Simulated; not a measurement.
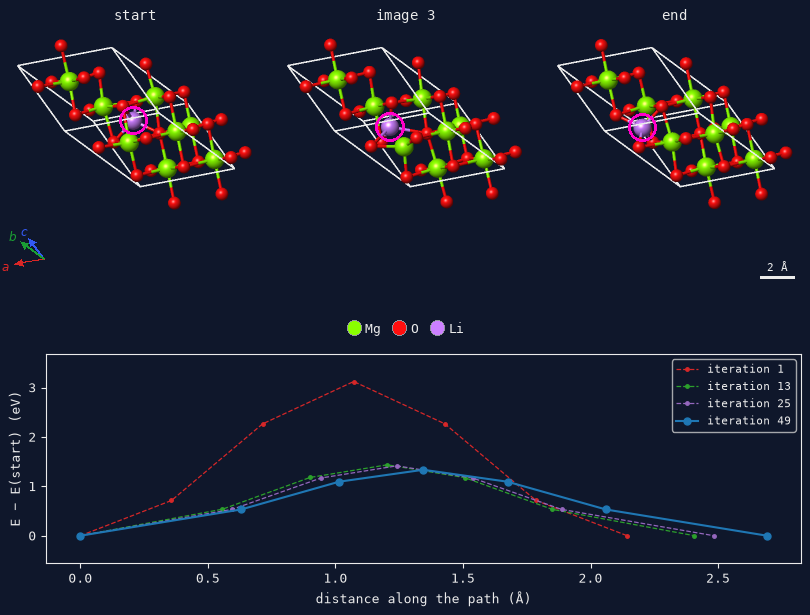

NEB run on MgO with an interstitial Li (17 atoms in the cell). Images are numbered from 0 (start) to 6 (end). The plot follows the band through its iterations. A ball-and-stick model of the reduced simulation cell (origin moved), seen from a free direction. The moving atom is ringed, with any periodic copies. Lengths and directions refer to the drawn axes. Bonds to atoms that aren't drawn are left out.

These are results of an electronic-structure code, DFT PBE-D3(BJ), scalar-relativistic, plane waves, PAW, not measurements.

Input
```yaml
crystal:
  lattice:
    - [0.0, 4.2993, 4.2993]
    - [4.2993, 0.0, 4.2993]
    - [4.2993, 4.2993, 0.0]
  atoms:
    - { symbol: Mg, position: [0.01260663, 0.01195207, -0.03691263] }
    - { symbol: O, position: [0.25124702, 0.25054783, 0.24731391] }
    - { symbol: Mg, position: [0.01265726, 0.01202316, 0.51270028] }
    - { symbol: O, position: [0.25120051, 0.25052578, 0.75124218] }
    - { symbol: Mg, position: [0.00079452, 0.49937956, 0.00010062] }
    - { symbol: O, position: [0.24082834, 0.75268979, 0.25342281] }
    - { symbol: Mg, position: [0.01262382, 0.46231809, 0.51266551] }
    - { symbol: O, position: [0.25121278, 0.74665581, 0.75125324] }
    - { symbol: Mg, position: [0.5000551, 0.00011512, 9.301e-05] }
    - { symbol: O, position: [0.75341488, 0.24002216, 0.25346847] }
    - { symbol: Mg, position: [0.46304679, 0.01195188, 0.51264858] }
    - { symbol: O, position: [0.74727284, 0.25054861, 0.751288] }
    - { symbol: Mg, position: [0.5000505, 0.49938535, 8.952e-05] }
    - { symbol: O, position: [0.75343054, 0.75273942, 0.25348354] }
    - { symbol: Mg, position: [0.50005913, 0.49937616, 0.50084186] }
    - { symbol: O, position: [0.75336965, 0.7526908, 0.74088045] }
    - { symbol: Li, position: [0.87531799, 0.87452882, 0.37536334] }
magnetization:
  spin_polarized: true
basis:
  ecutwfc: 420.0
kpoints:
  mp_grid: { grid: [2, 2, 2] }
hamiltonian:
  xc: pbe
  dispersion: d3bj
scf:
  occupations: { method: gaussian, width: 0.02 }
  lower_state_search: "off"
neb:
  images: 5
  f_tol: 0.03
  initial_path: linear
  max_iterations: 49
  optimiser: fire
  spring: { min: 2.0, max: 10.0 }
  final_atoms:
    - { symbol: Mg, position: [-0.01129893, -0.01260494, -0.01280883] }
    - { symbol: O, position: [0.24788216, 0.24647268, 0.24622866] }
    - { symbol: Mg, position: [-0.01121008, -0.01252683, 0.53628157] }
    - { symbol: O, position: [0.24790455, 0.24655771, 0.75900427] }
    - { symbol: Mg, position: [-0.01132817, 0.53680918, -0.01283351] }
    - { symbol: O, position: [0.24786887, 0.75950325, 0.2462041] }
    - { symbol: Mg, position: [0.00064491, 0.49992017, 0.49956999] }
    - { symbol: O, position: [0.25370571, 0.74891313, 0.7485289] }
    - { symbol: Mg, position: [0.53812656, -0.01264862, -0.01281854] }
    - { symbol: O, position: [0.76080277, 0.24651523, 0.24620232] }
    - { symbol: Mg, position: [0.50123444, -0.00073545, 0.49957675] }
    - { symbol: O, position: [0.75024277, 0.25240234, 0.74851139] }
    - { symbol: Mg, position: [0.50124373, 0.49993714, -0.0010494] }
    - { symbol: O, position: [0.75020657, 0.74884306, 0.25217248] }
    - { symbol: Mg, position: [0.5012342, 0.49997968, 0.49956359] }
    - { symbol: O, position: [0.75023363, 0.74889263, 0.7484953] }
    - { symbol: Li, position: [1.12615421, 1.12488805, 0.12420121] }
  order_check: true
```

Run as
```bash
dft run input.yaml --threads 2 --pin off --max-ram 5120MiB --backend cpu --events-out ev --progress --plain --runs-dir out
```

Q: Did the band converge, and can the barrier be trusted?

A: The result isn't final. The band hadn't converged when the run stopped after 49 iterations. The barrier read from it is provisional, though the highest image hardly moved in the last two iterations. The first iteration put the highest image at 3.12 eV. The barrier is about 1.33 eV in both directions, with image 3 at the top; the ends have nearly the same energy.

Limits of the set-up: the periodic images lie only 6.1 Å apart, so the values are limited by the cell's size.

Cost: 9.7 min on 2 threads of Arm Neoverse V2 (shared host), peak memory 1.2 GiB.
